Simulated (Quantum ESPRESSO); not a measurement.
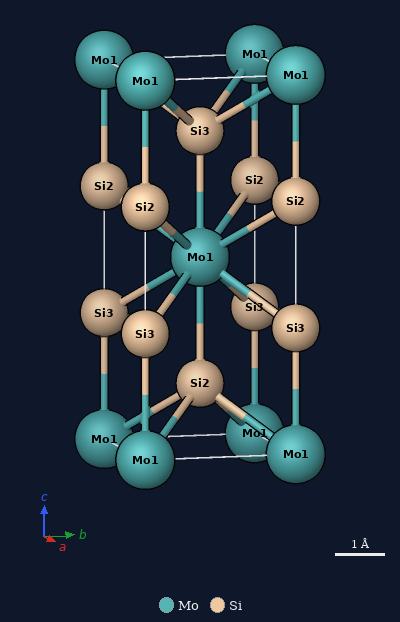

The structure (ball-and-stick view of the cell 2 times as large as that of the calculation, set on its symmetry axes, seen slightly off an axis; atoms are numbered from 1 in the order of the input). An atom can appear more than once, as a periodic image.

**Electronic-structure run of MoSi₂**

System: MoSi₂ (I4/mmm, 3 atoms in the cell).
Method: Kohn-Sham DFT of a periodic cell, r2SCAN, SG15 PBE 1.2, no spin polarisation (Quantum ESPRESSO 7.5).

The structure derives from an entry of the Crystallography Open Database.

Output:
```
This program is part of the open-source Quantum ESPRESSO suite
     for quantum simulation of materials; please cite
         "P. Giannozzi et al., J. Phys.:Condens. Matter 21 395502 (2009);
         "P. Giannozzi et al., J. Phys.:Condens. Matter 29 465901 (2017);
         "P. Giannozzi et al., J. Chem. Phys. 152 154105 (2020);
          URL
     in publications or presentations arising from this work. More details at

     IMPORTANT: XC functional enforced from input :
     Exchange-correlation= R2SCAN
                           (   0   0   0   0   0 497 498)
     Any further DFT definition will be discarded
     Please, verify this is what you really want

     K-points division:     npool     =       2
     Subspace diagonalization in iterative solution of the eigenvalue problem:
     a serial algorithm will be used

     G-vector sticks info
     --------------------
     sticks:   dense  smooth     PW     G-vecs:    dense   smooth      PW
     Sum        1417    1417    475                21435    21435    4207

     Using Slab Decomposition

     bravais-lattice index     =            0
     lattice parameter (alat)  =       8.0000  a.u.
     unit-cell volume          =     271.6091 (a.u.)^3
     number of atoms/cell      =            3
     number of atomic types    =            2
     number of electrons       =        22.00
     number of Kohn-Sham states=           18
     kinetic-energy cutoff     =      70.0000  Ry
     charge density cutoff     =     280.0000  Ry
     scf convergence threshold =      1.0E-08
     mixing beta               =       0.5000
     number of iterations used =            8  plain     mixing
     Exchange-correlation= R2SCAN
                           (   0   0   0   0   0 497 498)

     celldm(1)=   8.000000  celldm(2)=   0.000000  celldm(3)=   0.000000
     celldm(4)=   0.000000  celldm(5)=   0.000000  celldm(6)=   0.000000

     crystal axes: (cart. coord. in units of alat)
               a(1) = (  -0.377945   0.377945   0.928446 )
               a(2) = (   0.377945  -0.377945   0.928446 )
               a(3) = (   0.377945   0.377945  -0.928446 )

     reciprocal axes: (cart. coord. in units 2 pi/alat)
               b(1) = (  0.000000  1.322943  0.538534 )
               b(2) = (  1.322943  0.000000  0.538534 )
               b(3) = (  1.322943  1.322943  0.000000 )

     PseudoPot. # 1 for Mo read from file:
     Mo_ONCV_PBE-1.2.upf
     Pseudo is Norm-conserving, Zval = 14.0
     Generated using ONCVPSP code by D. R. Hamann
     Using radial grid of  602 points,  6 beta functions with:
                l(1) =   0
                l(2) =   0
                l(3) =   1
                l(4) =   1
                l(5) =   2
                l(6) =   2

     PseudoPot. # 2 for Si read from file:
     Si_ONCV_PBE-1.2.upf
     Pseudo is Norm-conserving, Zval =  4.0
     Generated using ONCVPSP code by D. R. Hamann
     Using radial grid of  602 points,  4 beta functions with:
                l(1) =   0
                l(2) =   0
                l(3) =   1
                l(4) =   1

     atomic species   valence    mass     pseudopotential
     Mo               14.00    95.95000     Mo( 1.00)
     Si                4.00    28.08500     Si( 1.00)

     No symmetry found

   Cartesian axes

     site n.     atom                  positions (alat units)
         1        Mo     tau(   1) = (   0.0000000   0.0000000   0.0000000  )
         2        Si     tau(   2) = (   0.0000000   0.0000000   1.2385471  )
         3        Si     tau(   3) = (  -0.0000000  -0.0000000   0.6183451  )

     number of k points=   365  Fermi-Dirac smearing, width (Ry)=  0.0037

     Number of k-points >= 100: set verbosity='high' to print them.

     Dense  grid:    21435 G-vectors     FFT dimensions: (  45,  45,  45)

     WARNING: libxc functional with ID  497 depends
      on external parameters: check the user_guide of
      QE if you need to modify them or to check their
      default values.

     WARNING: libxc functional with ID  498 depends
      on external parameters: check the user_guide of
      QE if you need to modify them or to check their
      default values.

     Initial potential from superposition of free atoms

     starting charge      21.8169, renormalised to      22.0000
     Starting wfcs are random

     Self-consistent Calculation

     iteration #  1     ecut=    70.00 Ry     beta= 0.50
     Davidson diagonalization with overlap
     ethr =  1.00E-02,  avg # of iterations =  8.7

     total energy              =    -152.97791604 Ry
     estimated scf accuracy    <       5.79568879 Ry

     iteration #  2     ecut=    70.00 Ry     beta= 0.50
     Davidson diagonalization with overlap
     ethr =  1.00E-02,  avg # of iterations =  1.0

     total energy              =    -153.01934293 Ry
     estimated scf accuracy    <       1.34205245 Ry

     iteration #  3     ecut=    70.00 Ry     beta= 0.50
     Davidson diagonalization with overlap
     ethr =  6.10E-03,  avg # of iterations =  1.0

     total energy              =    -153.01631152 Ry
     estimated scf accuracy    <       0.08534758 Ry

     iteration #  4     ecut=    70.00 Ry     beta= 0.50
     Davidson diagonalization with overlap
     ethr =  3.88E-04,  avg # of iterations =  1.5

     total energy              =    -153.02582610 Ry
     estimated scf accuracy    <       0.01022497 Ry

     iteration #  5     ecut=    70.00 Ry     beta= 0.50
     Davidson diagonalization with overlap
     ethr =  4.65E-05,  avg # of iterations =  3.3

     total energy              =    -153.02660762 Ry
     estimated scf accuracy    <       0.00028590 Ry

     iteration #  6     ecut=    70.00 Ry     beta= 0.50
     Davidson diagonalization with overlap
     ethr =  1.30E-06,  avg # of iterations =  4.7

     total energy              =    -153.02662985 Ry
     estimated scf accuracy    <       0.00001895 Ry

     iteration #  7     ecut=    70.00 Ry     beta= 0.50
     Davidson diagonalization with overlap
     ethr =  8.62E-08,  avg # of iterations =  2.0

     total energy              =    -153.02663273 Ry
     estimated scf accuracy    <       0.00000552 Ry

     iteration #  8     ecut=    70.00 Ry     beta= 0.50
     Davidson diagonalization with overlap
     ethr =  2.51E-08,  avg # of iterations =  1.0

     total energy              =    -153.02663299 Ry
     estimated scf accuracy    <       0.00000007 Ry

     iteration #  9     ecut=    70.00 Ry     beta= 0.50
     Davidson diagonalization with overlap
     ethr =  3.02E-10,  avg # of iterations =  3.4

     total energy              =    -153.02663302 Ry
     estimated scf accuracy    <       0.00000003 Ry

     iteration # 10     ecut=    70.00 Ry     beta= 0.50
     Davidson diagonalization with overlap
     ethr =  1.36E-10,  avg # of iterations =  1.5

     End of self-consistent calculation

     Number of k-points >= 100: set verbosity='high' to print the bands.

     the Fermi energy is    15.9699 ev

!    total energy              =    -153.02663302 Ry
     estimated scf accuracy    <          9.1E-10 Ry
     smearing contrib. (-TS)   =      -0.00017597 Ry
     internal energy E=F+TS    =    -153.02645705 Ry

     The total energy is F=E-TS. E is the sum of the following terms:
     one-electron contribution =     -37.16713026 Ry
     hartree contribution      =      30.46040405 Ry
     xc contribution           =     -20.81916993 Ry
     ewald contribution        =    -125.50056092 Ry

     convergence has been achieved in  10 iterations

     Forces acting on atoms (cartesian axes, Ry/au):

     atom    1 type  1   force =    -0.00000004   -0.00000000    0.00000088
     atom    2 type  2   force =    -0.00000000   -0.00000001   -0.01635535
     atom    3 type  2   force =     0.00000005    0.00000002    0.01635447

     Total force =     0.023129     Total SCF correction =     0.000007

     Computing stress (Cartesian axis) and pressure

          total   stress  (Ry/bohr**3)                   (kbar)     P=       -2.85
   0.00004037  -0.00000000  -0.00000000            5.94       -0.00       -0.00
  -0.00000000   0.00004037  -0.00000000           -0.00        5.94       -0.00
  -0.00000000  -0.00000000  -0.00013883           -0.00       -0.00      -20.42

=------------------------------------------------------------------------------=
   JOB DONE.
=------------------------------------------------------------------------------=
```

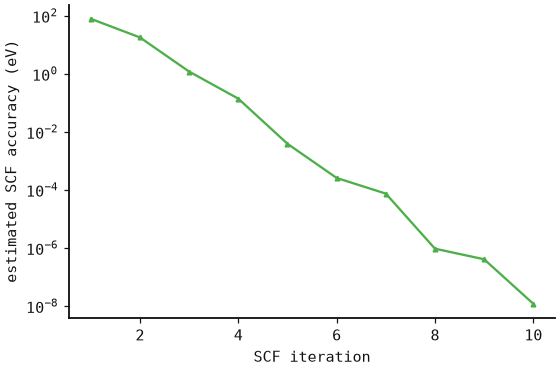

Convergence of the self-consistent field: estimated SCF accuracy against the iteration. The field takes 10 iterations in all.

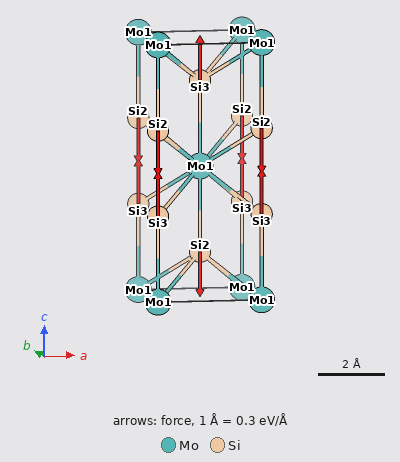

Forces on the atoms as red arrows (ball-and-stick view of the cell 2 times as large as that of the calculation, set on its symmetry axes, seen slightly off an axis; atoms are numbered from 1 in the order of the input). The largest act on Si2, Si3 (0.42 eV/Å). The geometry is not a stationary point of this energy.

The run was set up as follows.

The input:
```
&CONTROL
  calculation = 'scf'
  prefix = 'pwscf'
  outdir = './tmp'
  pseudo_dir = './pseudo'
  tprnfor = .true.
  tstress = .true.
  disk_io = 'low'
/
&SYSTEM
  ibrav = 0
  celldm(1) = 8
  nat = 3
  ntyp = 2
  ecutwfc = 70
  nbnd = 18
  input_dft = 'r2scan'
  occupations = 'smearing'
  smearing = 'fd'
  degauss = 0.00367493
  nosym = .true.
/
&ELECTRONS
  conv_thr = 1d-08
  electron_maxstep = 120
  mixing_beta = 0.5
/
ATOMIC_SPECIES
Mo    95.9500 Mo_ONCV_PBE-1.2.upf
Si    28.0850 Si_ONCV_PBE-1.2.upf
CELL_PARAMETERS alat
 -0.3779452249252   0.3779452249252   0.9284460666052
  0.3779452249252  -0.3779452249252   0.9284460666052
  0.3779452249252   0.3779452249252  -0.9284460666052
ATOMIC_POSITIONS crystal
Mo     0.0000000000    0.0000000000    0.0000000000
Si     0.6670000000    0.6670000000    0.0000000000
Si     0.3330000000    0.3330000000    0.0000000000
K_POINTS automatic
9 9 9 0 0 0
```

File bands.in:
```
&CONTROL
  calculation = 'bands'
  prefix = 'pwscf'
  outdir = './tmp'
  pseudo_dir = './pseudo'
  disk_io = 'low'
  verbosity = 'high'
/
&SYSTEM
  ibrav = 0
  celldm(1) = 8
  nat = 3
  ntyp = 2
  ecutwfc = 70
  nbnd = 18
  input_dft = 'r2scan'
  occupations = 'smearing'
  smearing = 'fd'
  degauss = 0.00367493
  nosym = .true.
/
&ELECTRONS
  conv_thr = 1d-08
  electron_maxstep = 120
  mixing_beta = 0.5
  diago_full_acc = .true.
  startingwfc = 'random'
/
ATOMIC_SPECIES
Mo    95.9500 Mo_ONCV_PBE-1.2.upf
Si    28.0850 Si_ONCV_PBE-1.2.upf
CELL_PARAMETERS alat
 -0.3779452249252   0.3779452249252   0.9284460666052
  0.3779452249252  -0.3779452249252   0.9284460666052
  0.3779452249252   0.3779452249252  -0.9284460666052
ATOMIC_POSITIONS crystal
Mo     0.0000000000    0.0000000000    0.0000000000
Si     0.6670000000    0.6670000000    0.0000000000
Si     0.3330000000    0.3330000000    0.0000000000
K_POINTS crystal
60
 0.0000000000  0.0000000000  0.0000000000 1
-0.0555555556  0.0555555556  0.0000000000 1
-0.1111111111  0.1111111111  0.0000000000 1
-0.1666666667  0.1666666667  0.0000000000 1
-0.2222222222  0.2222222222  0.0000000000 1
-0.2777777778  0.2777777778  0.0000000000 1
-0.3333333333  0.3333333333  0.0000000000 1
-0.3888888889  0.3888888889  0.0000000000 1
-0.4444444444  0.4444444444  0.0000000000 1
-0.5000000000  0.5000000000  0.0000000000 1
-0.5000000000  0.5000000000 -0.0828541695 1
-0.4582854169  0.4582854169 -0.1245687525 1
-0.4165708339  0.4165708339 -0.1662833356 1
-0.3748562508  0.3748562508 -0.2079979186 1
-0.3331416678  0.3331416678 -0.2497125017 1
-0.2914270847  0.2914270847 -0.2914270847 1
-0.2497946441  0.2497946441 -0.2497946441 1
-0.2081622034  0.2081622034 -0.2081622034 1
-0.1665297627  0.1665297627 -0.1665297627 1
-0.1248973220  0.1248973220 -0.1248973220 1
-0.0832648814  0.0832648814 -0.0832648814 1
-0.0416324407  0.0416324407 -0.0416324407 1
 0.0000000000  0.0000000000  0.0000000000 1
 0.1000000000  0.1000000000 -0.1000000000 1
 0.2000000000  0.2000000000 -0.2000000000 1
 0.3000000000  0.3000000000 -0.3000000000 1
 0.4000000000  0.4000000000 -0.4000000000 1
 0.5000000000  0.5000000000 -0.5000000000 1
 0.4582854169  0.5417145831 -0.5417145831 1
 0.4165708339  0.5834291661 -0.5834291661 1
 0.3748562508  0.6251437492 -0.6251437492 1
 0.3331416678  0.6668583322 -0.6668583322 1
 0.2914270847  0.7085729153 -0.7085729153 1
 0.1942847232  0.6390486102 -0.6390486102 1
 0.0971423616  0.5695243051 -0.5695243051 1
 0.0000000000  0.5000000000 -0.5000000000 1
-0.0357142857  0.5357142857 -0.4642857143 1
-0.0714285714  0.5714285714 -0.4285714286 1
-0.1071428571  0.6071428571 -0.3928571429 1
-0.1428571429  0.6428571429 -0.3571428571 1
-0.1785714286  0.6785714286 -0.3214285714 1
-0.2142857143  0.7142857143 -0.2857142857 1
-0.2500000000  0.7500000000 -0.2500000000 1
-0.1390486102  0.8057152768 -0.3333333333 1
-0.0280972203  0.8614305537 -0.4166666667 1
 0.0828541695  0.9171458305 -0.5000000000 1
 0.1245687525  0.8754312475 -0.5000000000 1
 0.1662833356  0.8337166644 -0.5000000000 1
 0.2079979186  0.7920020814 -0.5000000000 1
 0.2497125017  0.7502874983 -0.5000000000 1
 0.2914270847  0.7085729153 -0.5000000000 1
 0.3331416678  0.6668583322 -0.5000000000 1
 0.3748562508  0.6251437492 -0.5000000000 1
 0.4165708339  0.5834291661 -0.5000000000 1
 0.4582854169  0.5417145831 -0.5000000000 1
 0.5000000000  0.5000000000 -0.5000000000 1
-0.5000000000  0.5000000000  0.0000000000 1
-0.4166666667  0.5833333333 -0.0833333333 1
-0.3333333333  0.6666666667 -0.1666666667 1
-0.2500000000  0.7500000000 -0.2500000000 1
```

Run as:
```bash
OMP_NUM_THREADS=1 mpirun -n 2 pw.x -nk 2 -in pw.in > pw.out
OMP_NUM_THREADS=1 mpirun -n 2 pw.x -nk 2 -in bands.in > bands.out
```

Results in brief:

```csv
quantity,value
outcome,converged
space group (tolerance 0.01 Å),I4/mmm (139)
electrons treated,22
free energy,−2082.0334 eV
gap on the k-point mesh,none (metallic)
pressure,−0.28 GPa
largest force (length of the vector),0.421 eV/Å
hardware,"2 threads of Arm Neoverse V2, 24 GiB of memory available, shared host"
wall time,13 min (CPU time 25 min)
peak memory,0.42 GiB
```

Remarks:

Further notes kept with the run: potentials made for another functional. Points of doubt noted for this run: coarse mesh; potentials made for another functional.
